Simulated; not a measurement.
Run report: Si$_{31}$O, geometry relaxation (part 4 of 4)

Si$_{31}$O (defect cell, 32 atoms in the cell); DFT PBE, scalar-relativistic, plane waves, PAW, spin-polarised; cutoff 420 eV, 3×3×1 k-mesh, Gaussian smearing of 0.05 eV, collinear spins. The structure derives from an entry of the Crystallography Open Database.

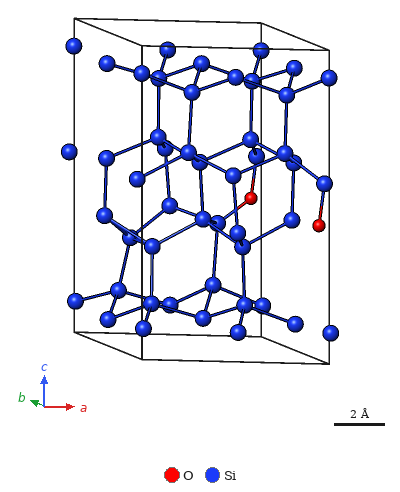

The geometry at step 11 of the log (ball-and-stick view of the cell of the calculation, seen slightly off an axis).

**Trajectory as extended XYZ, continued**
```
32
Lattice="7.5896 0.0000 0.0000 -3.7948 6.5728 0.0000 0.0000 0.0000 12.7099" Properties=species:S:1:pos:R:3:forces:R:3 step=9 energy=-20275.79554
O    -0.4533   -0.2616    5.6854    0.4975   0.2939  -0.0283
Si   -2.0272    3.2174    5.2739    0.1279   0.0230  -0.1531
Si    3.8790   -0.0169    5.2046   -0.1441   0.0652  -0.0423
Si    1.9272    3.3667    5.2044   -0.0129  -0.2024  -0.0109
Si    0.0052    0.0022   11.5680   -0.0111  -0.0058   0.0456
Si   -1.9173    3.2754   11.4444    0.0194  -0.0025  -0.0250
Si    3.8053    0.0088   11.5124    0.0105  -0.0324   0.0040
Si    1.9151    3.2891   11.5103   -0.0357   0.0153  -0.0039
Si    0.1019    0.0579    1.2246    0.0445   0.0403   0.0118
Si   -1.8764    3.2964    1.0696    0.0157   0.0272   0.0602
Si    3.9499    0.0073    1.1731   -0.0285   0.0163   0.0706
Si    1.9858    3.4118    1.1690    0.0194  -0.0170   0.0799
Si   -0.2163   -0.1264    7.3503    0.0014   0.0279   0.2103
Si   -1.9566    3.2501    7.5983   -0.0301   0.0016  -0.0091
Si    3.6711   -0.0156    7.5356    0.0504  -0.0254  -0.0488
Si    1.8184    3.1859    7.5361    0.0270   0.0607  -0.0474
Si   -0.0436    2.7362    4.1779   -0.2925   0.5128   0.0571
Si   -1.4799    5.1866    4.1916    0.3551  -0.4654  -0.0145
Si    3.7324    2.1533    4.3219   -0.0413  -0.0252   0.0534
Si    2.1730    5.6303    4.6939   -0.4162  -0.1774  -0.2891
Si    1.8678    1.0769   10.6767    0.0086   0.0004   0.0180
Si    0.0065    4.3824   10.7134   -0.0158   0.0010  -0.0009
Si    5.7092    1.0672   10.6853    0.0030  -0.0025  -0.0051
Si    3.7803    4.4101   10.6811    0.0034   0.0230   0.0035
Si    0.0685    2.3163    1.8946   -0.0668  -0.1928   0.0364
Si   -1.7582    5.4720    1.8962   -0.1670   0.0285   0.0754
Si    3.8324    2.2086    1.9539   -0.0103   0.0000  -0.0231
Si    2.0538    5.5633    2.1969   -0.0083  -0.0056  -0.0485
Si    1.6946    0.9764    8.2559    0.0502   0.0432   0.0419
Si   -0.0391    4.3611    8.3363    0.0146   0.0002  -0.0072
Si    5.6006    1.0334    8.3317    0.0075   0.0362  -0.0079
Si    3.6962    4.3337    8.3281    0.0244  -0.0627  -0.0030
32
Lattice="7.5896 0.0000 0.0000 -3.7948 6.5728 0.0000 0.0000 0.0000 12.7099" Properties=species:S:1:pos:R:3:forces:R:3 step=10 energy=-20275.95531
O    -0.4462   -0.2510    5.6990    0.2543   0.1283  -0.3854
Si   -2.0739    3.1830    5.3031    0.1414   0.0857  -0.1299
Si    3.8729   -0.0167    5.2045   -0.1110   0.0002  -0.0621
Si    1.9206    3.3625    5.2037   -0.0397  -0.1149  -0.0388
Si    0.0054    0.0041   11.5663    0.0033  -0.0079   0.0097
Si   -1.9189    3.2729   11.4402    0.0122   0.0052  -0.0283
Si    3.8091    0.0022   11.5221   -0.0074  -0.0209  -0.0067
Si    1.9093    3.2941   11.5202   -0.0252   0.0029  -0.0094
Si    0.0970    0.0548    1.2181    0.0097   0.0212   0.0886
Si   -1.8706    3.3005    1.0620   -0.0113  -0.0035   0.0100
Si    3.9399    0.0037    1.1838   -0.0252   0.0059   0.0303
Si    1.9777    3.4050    1.1804   -0.0030  -0.0199   0.0432
Si   -0.1954   -0.1127    7.3542   -0.1221  -0.0598   0.2060
Si   -1.9668    3.2480    7.6176   -0.0281  -0.0246  -0.0115
Si    3.6764   -0.0194    7.5336    0.0451   0.0038  -0.0177
Si    1.8207    3.1946    7.5336    0.0304   0.0303  -0.0188
Si   -0.0868    2.9050    4.1400    0.0081   0.0944  -0.0083
Si   -1.3406    5.0569    4.1488    0.1058  -0.0438  -0.0299
Si    3.7039    2.1388    4.3069   -0.0204  -0.0144   0.0656
Si    2.1727    5.6334    4.6864   -0.1368  -0.0391   0.1159
Si    1.8740    1.0795   10.6869   -0.0002  -0.0010   0.0308
Si    0.0033    4.3812   10.7110   -0.0122  -0.0006   0.0081
Si    5.7069    1.0639   10.6846    0.0060  -0.0159   0.0281
Si    3.7762    4.4101   10.6865   -0.0077   0.0269   0.0269
Si    0.0579    2.2989    1.8944   -0.0307  -0.0969   0.0893
Si   -1.7769    5.4716    1.8959   -0.0800   0.0180   0.0996
Si    3.8367    2.2112    1.9438   -0.0238  -0.0080  -0.0020
Si    2.0541    5.5634    2.1952   -0.0385  -0.0178  -0.0514
Si    1.7090    0.9868    8.2653    0.0890   0.0542   0.0152
Si   -0.0413    4.3584    8.3353    0.0099   0.0092  -0.0291
Si    5.6068    1.0285    8.3347   -0.0048   0.0260  -0.0066
Si    3.6933    4.3427    8.3373    0.0129  -0.0230  -0.0312
32
Lattice="7.5896 0.0000 0.0000 -3.7948 6.5728 0.0000 0.0000 0.0000 12.7099" Properties=species:S:1:pos:R:3:forces:R:3 step=11 energy=-20275.98733
O    -0.3844   -0.2199    5.6319    0.0491   0.0258   0.0350
Si   -2.0245    3.2118    5.2813   -0.1053  -0.0563   0.1048
Si    3.8788    0.0046    5.2129    0.0286   0.0148   0.0118
Si    1.9445    3.3563    5.2139    0.0216   0.0188   0.0083
Si   -0.0079   -0.0041   11.5903    0.0209   0.0132  -0.0349
Si   -1.9349    3.2652   11.4375    0.0171   0.0120  -0.0124
Si    3.7961   -0.0059   11.5264   -0.0018   0.0019  -0.0048
Si    1.8934    3.2908   11.5252    0.0019  -0.0019   0.0018
Si    0.0530    0.0308    1.2476   -0.0336  -0.0246   0.0064
Si   -1.8961    3.2870    1.0648   -0.0111  -0.0091   0.0165
Si    3.8972   -0.0082    1.1936    0.0024  -0.0020  -0.0473
Si    1.9418    3.3789    1.1934   -0.0040   0.0032  -0.0523
Si   -0.1782   -0.1034    7.3162   -0.0207  -0.0112   0.0163
Si   -1.9534    3.2526    7.5999    0.0052   0.0075  -0.0030
Si    3.6963   -0.0107    7.5397   -0.0457  -0.0023   0.0141
Si    1.8383    3.2050    7.5404   -0.0230  -0.0339   0.0140
Si   -0.0501    2.9501    4.1241    0.0772  -0.1310   0.0073
Si   -1.2707    5.0574    4.1250   -0.0708   0.1183   0.0197
Si    3.7360    2.1564    4.3193    0.0280   0.0156  -0.0365
Si    2.1720    5.6354    4.6993    0.0181   0.0134   0.0236
Si    1.8589    1.0731   10.7004    0.0077   0.0066  -0.0169
Si   -0.0121    4.3751   10.7107    0.0001  -0.0024   0.0034
Si    5.7009    1.0523   10.6872   -0.0077  -0.0025  -0.0002
Si    3.7619    4.4122   10.6860   -0.0074  -0.0107  -0.0035
Si    0.0226    2.2660    1.9112    0.0276   0.0506  -0.0447
Si   -1.8208    5.4590    1.9108    0.0447   0.0037  -0.0483
Si    3.8107    2.1998    1.9510   -0.0031   0.0008   0.0101
Si    2.0022    5.5379    2.2058   -0.0284  -0.0216   0.0141
Si    1.7249    0.9948    8.2701    0.0072   0.0042   0.0082
Si   -0.0325    4.3632    8.3321    0.0131   0.0048  -0.0026
Si    5.6300    1.0359    8.3247    0.0014  -0.0110  -0.0094
Si    3.7128    4.3564    8.3227   -0.0085   0.0058   0.0007
32
Lattice="7.5896 0.0000 0.0000 -3.7948 6.5728 0.0000 0.0000 0.0000 12.7099" Properties=species:S:1:pos:R:3:forces:R:3 step=12 energy=-20275.99207
O    -0.3722   -0.2139    5.6474   -0.0275  -0.0192  -0.0513
Si   -2.0316    3.2082    5.2876    0.0079   0.0056   0.0000
Si    3.8841    0.0054    5.2125   -0.0122   0.0022   0.0008
Si    1.9470    3.3608    5.2122   -0.0039  -0.0127   0.0022
Si   -0.0026   -0.0013   11.5833   -0.0155  -0.0092   0.0314
Si   -1.9296    3.2682   11.4375   -0.0141  -0.0098   0.0150
Si    3.7985   -0.0048   11.5187    0.0115   0.0050   0.0011
Si    1.8954    3.2922   11.5188    0.0089   0.0069  -0.0034
Si    0.0503    0.0287    1.2468    0.0131   0.0099  -0.0135
Si   -1.8930    3.2887    1.0673    0.0056   0.0056  -0.0089
Si    3.9024   -0.0053    1.1811    0.0004  -0.0109   0.0321
Si    1.9467    3.3819    1.1804   -0.0077   0.0060   0.0371
Si   -0.1836   -0.1063    7.3336   -0.0158  -0.0051  -0.0099
Si   -1.9584    3.2512    7.6041   -0.0060  -0.0051  -0.0016
Si    3.6840   -0.0125    7.5386    0.0113   0.0014  -0.0116
Si    1.8309    3.1969    7.5384    0.0071   0.0078  -0.0118
Si   -0.0505    2.9259    4.1338   -0.0032   0.0335  -0.0086
Si   -1.2879    5.0668    4.1350    0.0276  -0.0208  -0.0122
Si    3.7364    2.1568    4.3125   -0.0080  -0.0034   0.0071
Si    2.1836    5.6423    4.7098    0.0129   0.0098   0.0044
Si    1.8637    1.0763   10.6970   -0.0032  -0.0042   0.0037
Si   -0.0096    4.3761   10.7067   -0.0024   0.0008  -0.0074
Si    5.7026    1.0550   10.6857    0.0118   0.0043  -0.0128
Si    3.7647    4.4115   10.6853    0.0113   0.0100  -0.0090
Si    0.0306    2.2723    1.9063   -0.0092  -0.0250  -0.0010
Si   -1.8116    5.4629    1.9068   -0.0222   0.0035  -0.0006
Si    3.8119    2.2008    1.9463    0.0058   0.0013  -0.0182
Si    1.9986    5.5351    2.2079    0.0131   0.0111   0.0010
Si    1.7190    0.9926    8.2759   -0.0093  -0.0054   0.0053
Si   -0.0350    4.3618    8.3288   -0.0013  -0.0002   0.0019
Si    5.6182    1.0332    8.3245    0.0098  -0.0014   0.0221
Si    3.7038    4.3487    8.3245    0.0033   0.0079   0.0167
32
Lattice="7.5896 0.0000 0.0000 -3.7948 6.5728 0.0000 0.0000 0.0000 12.7099" Properties=species:S:1:pos:R:3:forces:R:3 step=13 energy=-20275.99292
O    -0.3740   -0.2161    5.6386    0.0008   0.0009   0.0037
Si   -2.0311    3.2091    5.2880   -0.0007  -0.0001  -0.0026
Si    3.8814    0.0061    5.2126    0.0048   0.0029  -0.0013
Si    1.9460    3.3581    5.2127    0.0049   0.0030  -0.0017
Si   -0.0035   -0.0018   11.5881    0.0075   0.0037  -0.0126
Si   -1.9303    3.2674   11.4375    0.0083   0.0055  -0.0081
Si    3.8014   -0.0038   11.5215   -0.0034  -0.0042  -0.0039
Si    1.8974    3.2941   11.5213   -0.0048  -0.0007  -0.0027
Si    0.0507    0.0293    1.2471   -0.0006  -0.0003   0.0042
Si   -1.8934    3.2889    1.0654   -0.0020  -0.0021   0.0014
Si    3.9022   -0.0072    1.1864   -0.0008   0.0042  -0.0084
Si    1.9448    3.3831    1.1864    0.0025  -0.0028  -0.0093
Si   -0.1854   -0.1073    7.3252    0.0022   0.0014   0.0095
Si   -1.9589    3.2506    7.6046    0.0036   0.0024   0.0038
Si    3.6847   -0.0117    7.5389   -0.0043  -0.0025   0.0041
Si    1.8320    3.1968    7.5390   -0.0040  -0.0022   0.0047
Si   -0.0507    2.9314    4.1305   -0.0027  -0.0023   0.0068
Si   -1.2825    5.0639    4.1308   -0.0018  -0.0026   0.0081
Si    3.7366    2.1572    4.3126    0.0021   0.0011  -0.0002
Si    2.1797    5.6400    4.7073   -0.0059  -0.0024  -0.0012
Si    1.8635    1.0758   10.7002    0.0037   0.0033   0.0046
Si   -0.0091    4.3767   10.7074    0.0031   0.0008   0.0024
Si    5.7056    1.0550   10.6849   -0.0065  -0.0023   0.0071
Si    3.7665    4.4140   10.6850   -0.0062  -0.0053   0.0055
Si    0.0281    2.2702    1.9061    0.0032   0.0046   0.0014
Si   -1.8147    5.4622    1.9061    0.0037   0.0007   0.0014
Si    3.8123    2.2010    1.9453   -0.0031  -0.0010   0.0046
Si    2.0005    5.5370    2.2102   -0.0035  -0.0036   0.0029
Si    1.7164    0.9908    8.2762    0.0057   0.0033  -0.0017
Si   -0.0349    4.3618    8.3292    0.0003  -0.0002  -0.0034
Si    5.6208    1.0321    8.3251   -0.0055   0.0026  -0.0107
Si    3.7043    4.3512    8.3250   -0.0007  -0.0056  -0.0086
```

This output came from the following input.

**The input**
```yaml
crystal:
  lattice:
    - [7.5896, 0.0, 0.0]
    - [-3.7948, 6.572786, 0.0]
    - [0.0, 0.0, 12.7099]
  atoms:
    - { symbol: O, position: [-0.0051308317, 0.0051784068, 0.4103476508], spin: 0.5 }
    - { symbol: Si, position: [0.0, 0.5, 0.4062] }
    - { symbol: Si, position: [0.5, 0.0, 0.4062] }
    - { symbol: Si, position: [0.5, 0.5, 0.4062] }
    - { symbol: Si, position: [0.0, 0.0, 0.9062] }
    - { symbol: Si, position: [0.0, 0.5, 0.9062] }
    - { symbol: Si, position: [0.5, 0.0, 0.9062] }
    - { symbol: Si, position: [0.5, 0.5, 0.9062] }
    - { symbol: Si, position: [0.0, 0.0, 0.0938] }
    - { symbol: Si, position: [0.0, 0.5, 0.0938] }
    - { symbol: Si, position: [0.5, 0.0, 0.0938] }
    - { symbol: Si, position: [0.5, 0.5, 0.0938] }
    - { symbol: Si, position: [-0.0046589233, -0.0091463039, 0.5909425094], spin: 0.5 }
    - { symbol: Si, position: [0.0, 0.5, 0.5938] }
    - { symbol: Si, position: [0.5, 0.0, 0.5938] }
    - { symbol: Si, position: [0.5, 0.5, 0.5938] }
    - { symbol: Si, position: [0.1713029088, 0.3367989852, 0.3414192534], spin: 0.5 }
    - { symbol: Si, position: [0.1662377834, 0.8303845997, 0.3459526116], spin: 0.5 }
    - { symbol: Si, position: [0.666667, 0.333333, 0.3437] }
    - { symbol: Si, position: [0.6668122276, 0.8341245423, 0.3453423836], spin: 0.5 }
    - { symbol: Si, position: [0.333333, 0.166667, 0.8437] }
    - { symbol: Si, position: [0.333333, 0.666667, 0.8437] }
    - { symbol: Si, position: [0.833333, 0.166667, 0.8437] }
    - { symbol: Si, position: [0.833333, 0.666667, 0.8437] }
    - { symbol: Si, position: [0.166667, 0.333333, 0.1563] }
    - { symbol: Si, position: [0.166667, 0.833333, 0.1563] }
    - { symbol: Si, position: [0.666667, 0.333333, 0.1563] }
    - { symbol: Si, position: [0.666667, 0.833333, 0.1563] }
    - { symbol: Si, position: [0.333333, 0.166667, 0.6563] }
    - { symbol: Si, position: [0.333333, 0.666667, 0.6563] }
    - { symbol: Si, position: [0.833333, 0.166667, 0.6563] }
    - { symbol: Si, position: [0.833333, 0.666667, 0.6563] }
magnetization:
  spin_polarized: true
basis:
  ecutwfc: 420
  fft_grid_basis: typed
kpoints:
  mp_grid: { grid: [3, 3, 1] }
hamiltonian:
  xc: pbe
  pseudopotentials: { kind: paw }
scf:
  occupations: { method: gaussian, width: 0.05 }
output:
  forces: true
  stress: false
  eigenvalues: false
  bader: false
  write_density: false
  volumetric_format: npy
  populations: true
relax:
  adjacent_minimum: "off"
  max_steps: 30
  f_tol: 0.05
```

Run as:
```bash
dft run input.yaml --threads 4 --pin off --max-ram 10240MiB --backend cpu --events-out ev --progress --plain --runs-dir out
```

**Results in brief**

- outcome: converged
- electrons treated: 130
- free energy: −20275.9929 eV
- Fermi energy: 6.493 eV
- net moment of the cell: 0.00 μB
- integrated absolute moment: 0.00 μB
- final volume: 634.03 Å³
- largest force (length of the vector) at the end: 0.015 eV/Å
- hardware: 4 threads of Arm Neoverse V2, 24 GiB of memory available, shared host
- wall time: 3.8 min (CPU time 15 min)
- peak memory: 1.7 GiB

The program warns: starting moments were lost or changed. The k-point mesh may be coarse for a cell of this size, so the results may not be converged.
